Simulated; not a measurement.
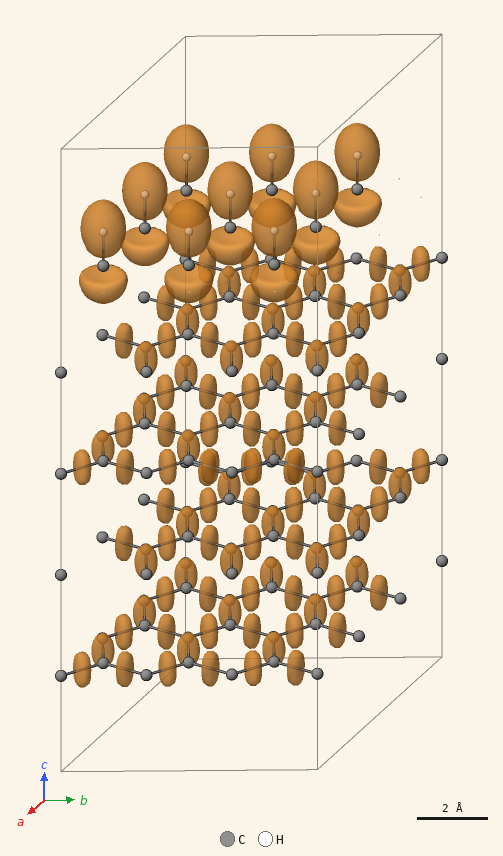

Figure. HC₉ (slab). Isosurface of the electron localisation function at 0.85 (orange), seen at an oblique angle. Core shells and regions of very low density are left out. Sticks mark near contacts.

Computed without spin polarisation.

The calculation used DFT PBE+D3(BJ), scalar-relativistic, plane waves, PAW.

In a PAW calculation such maps are meaningful between the atoms, not at the nuclei.

### Describe the localisation domains.

The ELF exceeds this value in twelve regions between bonded C–C atoms, one region around a hydrogen nucleus and one lobe on C, pointing away from the bonds (lone pairs), counted in one cell of 10 atoms. Counts are for one cell; the picture repeats the cell along the surface.

Values along some short contacts:
C–H (1.12 Å): the ELF is about 1 at the midpoint: an ordinary covalent bond to hydrogen. C–C (1.42 Å): the ELF peaks at about 0.95 between the atoms.

The PBE+D3(BJ) relaxation behind this (10 atoms in its input) took 80 s on 2 threads of AMD EPYC 7R43 (Zen 3), with a peak memory of 0.49 GiB. The host was shared, and the program was a development build.
